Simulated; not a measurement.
# Mg8HO8 (cell with a defect): what the fields show

Input

```
crystal:
  lattice:
    - [0.0, 3.851, 3.851]
    - [3.851, 0.0, 3.851]
    - [3.851, 3.851, 0.0]
  atoms:
    - { symbol: Mg, position: [0.0, 0.0, 0.0] }
    - { symbol: O, position: [0.25, 0.25, 0.25] }
    - { symbol: Mg, position: [0.0, 0.0, 0.5] }
    - { symbol: O, position: [0.25, 0.25, 0.75] }
    - { symbol: Mg, position: [0.0, 0.5, 0.0] }
    - { symbol: O, position: [0.25, 0.75, 0.25] }
    - { symbol: Mg, position: [0.0, 0.5, 0.5] }
    - { symbol: O, position: [0.25, 0.75, 0.75] }
    - { symbol: Mg, position: [0.5, 0.0, 0.0] }
    - { symbol: O, position: [0.75, 0.25, 0.25] }
    - { symbol: Mg, position: [0.5, 0.0, 0.5] }
    - { symbol: O, position: [0.75, 0.25, 0.75] }
    - { symbol: Mg, position: [0.5, 0.5, 0.0] }
    - { symbol: O, position: [0.75, 0.75, 0.25] }
    - { symbol: Mg, position: [0.5, 0.5, 0.5] }
    - { symbol: O, position: [0.75, 0.75, 0.75] }
    - { symbol: H, position: [-0.12626768, 0.38456109, 0.86374851], spin: 1.0 }
magnetization:
  spin_polarized: true
basis:
  ecutwfc: 420.0
kpoints:
  mp_grid: { grid: [3, 3, 3] }
hamiltonian:
  xc: pbe
  dispersion: d3bj
scf:
  occupations: { method: gaussian, width: 0.05 }
  lower_state_search: "off"
relax:
  f_tol: 0.03
  max_steps: 60
  adjacent_minimum: "off"
output:
  write_density: true
  write_potential: true
  elf: true
  volumetric_format: npy
```

Command:

```sh
dft run input.yaml --threads 4 --pin off --max-ram 10240MiB --backend cpu --events-out ev --progress --plain --runs-dir out
```

The fields are those of the run's last geometry, not of the input's.

Spin-polarised.

Level of theory: DFT PBE-D3(BJ), scalar-relativistic, plane waves, PAW.

Core electrons are frozen (PAW), and the valence fields are smoothed inside the atomic spheres.

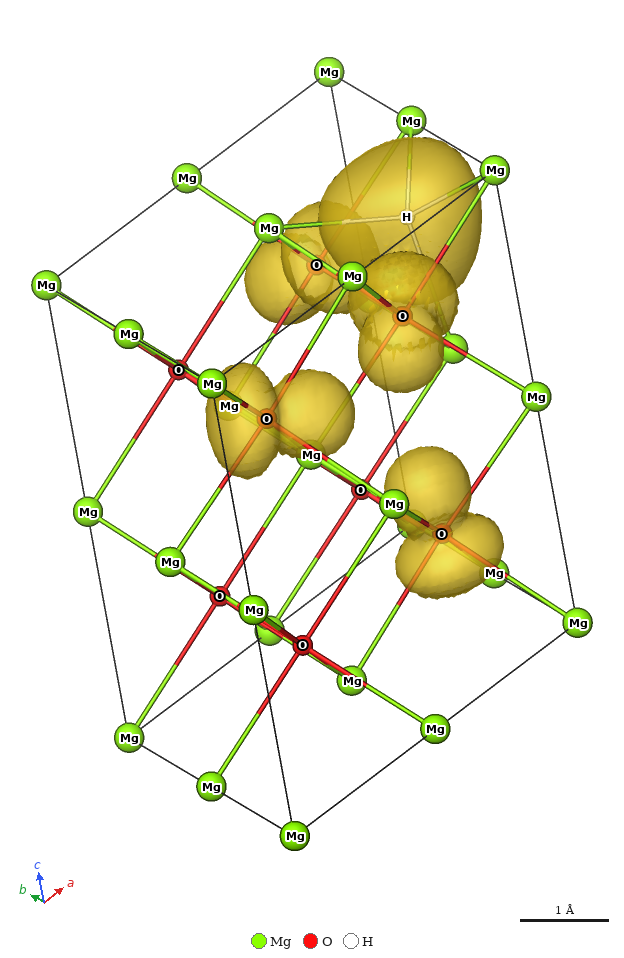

Figure 1. Isosurfaces of the magnetisation density (up minus down) at +0.02 (yellow) and −0.02 e/Å³ (cyan), seen slightly off an axis. Sticks mark near contacts.

### Where is the spin, and how is it ordered?

The largest spin moments sit on H: +0.4 μB in one cell of 17 atoms, with smaller moments on other sites: O (up to +0.09 μB): with much of the spin spread outside that site. The cell of the calculation (17 atoms) carries 0.9 μB of net spin moment. Only one sign reaches the isovalue.

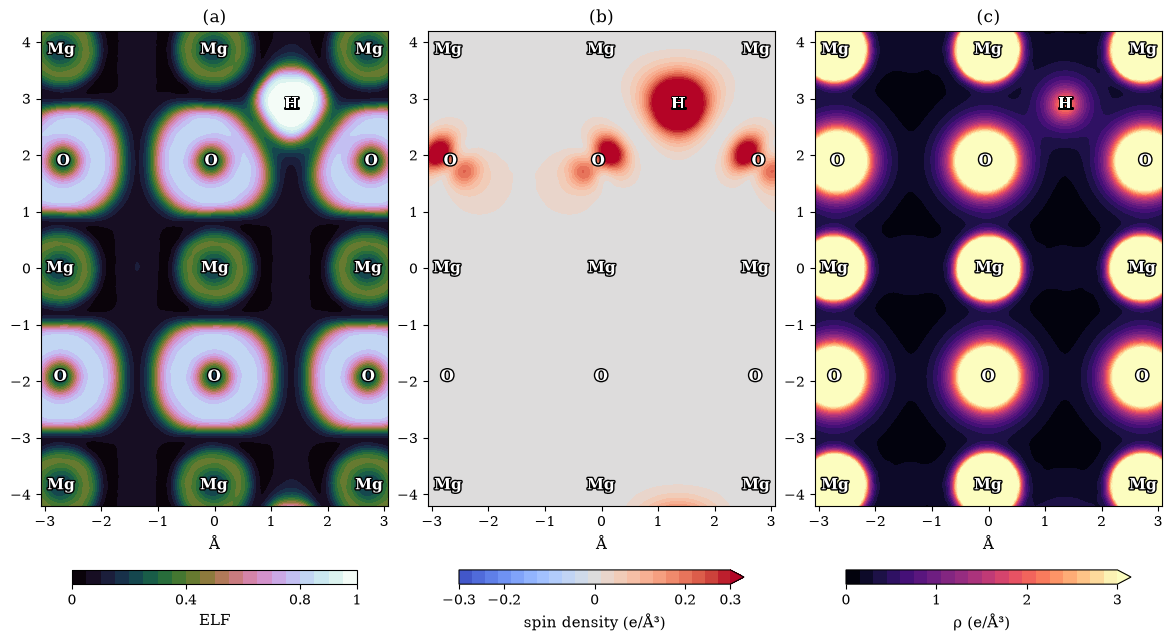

Figure 2. (a) ELF; (b) spin density (up minus down); (c) valence charge density (pseudo) on the (011̄) plane of the calculation cell.

### Read the bonding off the picture.

The section cuts through Mg, O and H sites.
Mg–H (1.68 Å): ρ is about 0.31 e/Å³ halfway; the ELF climbs to about 1 towards the hydrogen.
Mg–O (1.92 Å): ρ is about 0.5 e/Å³ halfway; the ELF peaks at about 0.85 in the valence shell of O, 0.6 Å from its nucleus, and is about 0.30 at the midpoint; a largely ionic contact.
Mg–O (1.97 Å): ρ at the midpoint is about 0.45 e/Å³; the ELF peaks at about 0.80 in the valence shell of O, 0.6 Å from its nucleus, and is about 0.30 at the midpoint (a closed-shell, largely ionic contact).
Between the atoms the lowest density in this plane is 0.1 e/Å³.

The PBE-D3(BJ) relaxation behind this (17 atoms in its input) needed 35 s on 4 threads of Intel Xeon Platinum 8488C (Sapphire Rapids), with a peak memory of 0.71 GiB. The host was shared, and the program was a development build.
